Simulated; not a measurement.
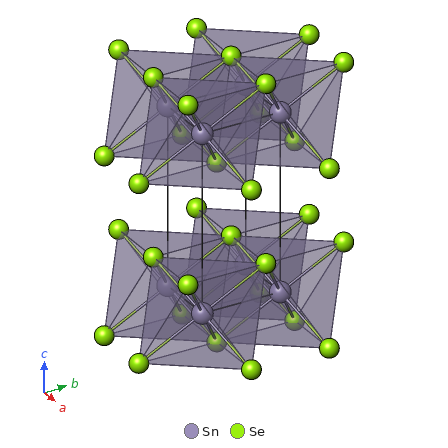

System: SnSe₂, space group P-3m1 (No. 164). The picture shows the cell.

Structure:
```yaml
crystal:
  lattice:
    - [3.81100, 0.00000, 0.00000]
    - [-1.90550, 3.30042, 0.00000]
    - [0.00000, 0.00000, 6.13700]
  atoms:
    - { symbol: Sn, position: [0.00000, 0.00000, 0.00000] }
    - { symbol: Se, position: [0.33333, 0.66667, 0.25000] }
    - { symbol: Se, position: [0.66667, 0.33333, 0.75000] }
```

Displacement pattern for amplitude 1 (x, y, z for each atom, in the order of the cell):
```tsv
atom	x	y	z
Sn1	0.71	0.71	0.00
Se2	-0.53	-0.53	0.00
Se3	-0.53	-0.53	0.00
```

Method: a normal mode of the cell frozen into a crystal at growing amplitude, by plane-wave density functional theory with PAW datasets, free energies less that of the undisturbed cell; scalar-relativistic. Level: PBE with D3(BJ), no spin polarisation.

```tsv
setting	value
wave cutoff	420 eV
k mesh	12×12×6
occupations	Gaussian
smearing width	0.05 eV
k shift	(0, 0, 0) (mesh steps)
start	as given
```

The points at mode amplitude −0.09, −0.03, 0.06 and 0.12 follow from computed ones by symmetry.

What does the calculation give for the energy change against mode amplitude? The mode amplitude takes the values −0.120, −0.090, −0.060, −0.030, 0.000, 0.015, 0.030, 0.045, 0.060, 0.075, 0.090, 0.105, 0.120 Å.

The energy rises on both sides of the starting structure, which is therefore the lowest of these points. The energy change is 148.3 meV/cell at mode amplitude −0.120 Å and 148.3 meV/cell at 0.120 Å; the lowest computed point is at mode amplitude 0.000 Å (0.0 meV/cell), and no other minimum shows. The harmonic force constant k (E = k x²/2 near the start) is 20.2 eV/Å². The phonon wavenumber is 163 cm⁻¹.

```tsv
mode amplitude, largest move (Å)	energy change (meV/cell)
-0.120	148.3
-0.090	82.7
-0.060	36.5
-0.030	9.1
0.000	0.0
0.015	2.3
0.030	9.1
0.045	20.5
0.060	36.5
0.075	57.3
0.090	82.7
0.105	113.0
0.120	148.3
```

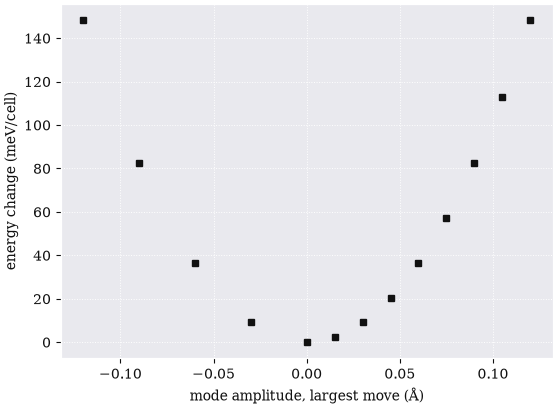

Limits of the calculation: reference crystal is not relaxed.

Time and hardware: 9 of the runs behind this (PBE+D3(BJ) single point; inputs of 3 atoms) took 9.3 to 65 s of wall time each (median 40 s), on 2 threads of Intel Xeon Platinum 8259CL (Skylake/Cascade Lake). Launch command: `dft run input.yaml --threads 2 --pin off --max-ram 5120MiB --backend cpu --events-out ev --progress --plain --runs-dir out`. The hosts were shared, so the times are rough. The program was a development build.
